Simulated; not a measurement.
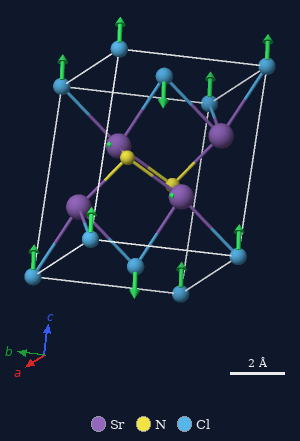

Lattice vibrations of solid Sr2NCl, space group R-3m (No. 166), at the zone centre of a doubled cell. The levels lie at 92, 108 (×2), 112 (×2), 116, 117, 125, 128, 152, 156, 163, 168, 190, 203, 249 (×2), 254, 264, 387, 412 cm⁻¹. One mode is drawn. Displacements are drawn as green arrows; their common scale and sign are arbitrary. A ball-and-stick model of the cell of the calculation, seen from a free direction.

All numbers below come from DFT PBEsol, scalar-relativistic, plane waves, PAW. Set-up: plane-wave cutoff 420 eV; k-point mesh 8 × 4 × 8; occupations gaussian; smearing width 0.05 eV; no spin polarisation.

Frequencies are those without the non-analytic (LO–TO) term.

To which level does it belong?

Answer. The level at 152 cm⁻¹. This is a non-degenerate mode, level 8 of 18, counted from below (the three translations aside). The N atoms stay at rest; atoms of one kind move against one another, with no net shift of any sublattice; the kinetic energy is shared as Cl 89 %, Sr 11 %. It changes sign from one half of the doubled cell to the other: it belongs to the zone boundary, q = (0, 0, 1/2) in the reciprocal vectors of the undoubled cell.

The PBEsol phonon run behind this took 4.4 min of wall time on 2 threads of Arm Neoverse V2, with a peak memory of 1 GiB. Command: `dft run input.yaml --threads 2 --pin off --max-ram 5120MiB --backend cpu --events-out ev --progress --plain --runs-dir out`. The host was shared with other jobs. The program was a development build.
